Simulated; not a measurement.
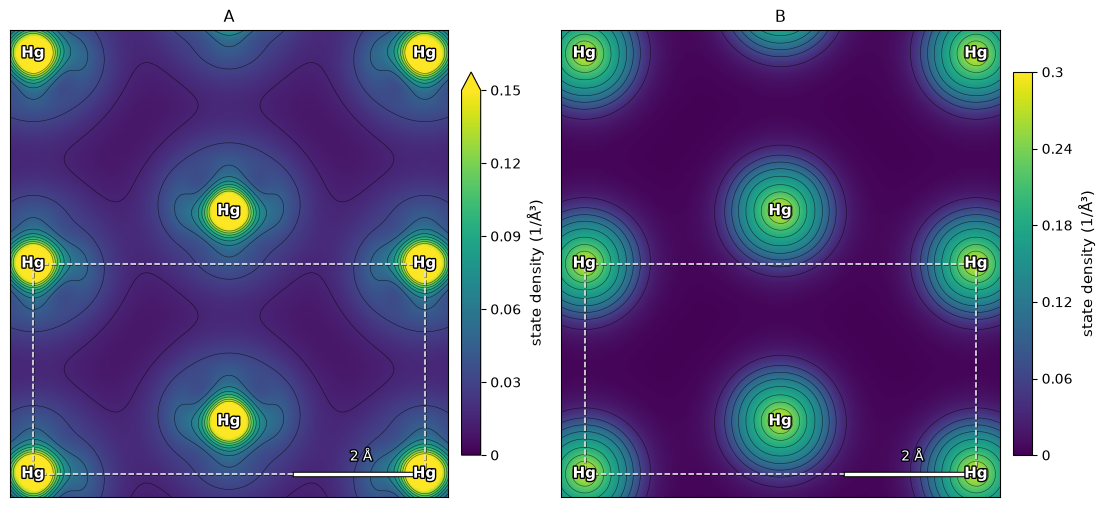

Hg: densities of the states in two energy windows, on the (010) plane of the conventional cell.

Space group I4_1/amd. Spin-orbit coupling, left out here, splits and shifts the levels of such heavy elements, by tenths of an eV up to several eV. The cell comes from a database of computed structures, not from a measurement.

All numbers below come from DFT PBE, scalar-relativistic, plane waves, PAW.

The plotted fields are those of the smooth pseudo-waves, so they aren't physical inside the PAW spheres.

Question: Match the panels to the energy ranges (zero at the Fermi level): −8.3 to −5.5 eV and −5.5 to −2.8 eV.

Answer: Panel A: −5.5 to −2.8 eV, the middle third of the occupied valence band, mainly Hg 6s (75 %) and Hg 5d (25 %).
Panel B: −8.3 to −5.5 eV, the lower third of the occupied valence band, mainly Hg 5d (95 %).
The characters are Löwdin shares on a minimal set of atomic orbitals.

Of two timed runs behind this (inputs of 2 atoms), the shorter took 9.9 s of wall time and the longer 21 s, on one thread of Arm Neoverse V1. The hosts were shared with other jobs. The program was a development build.
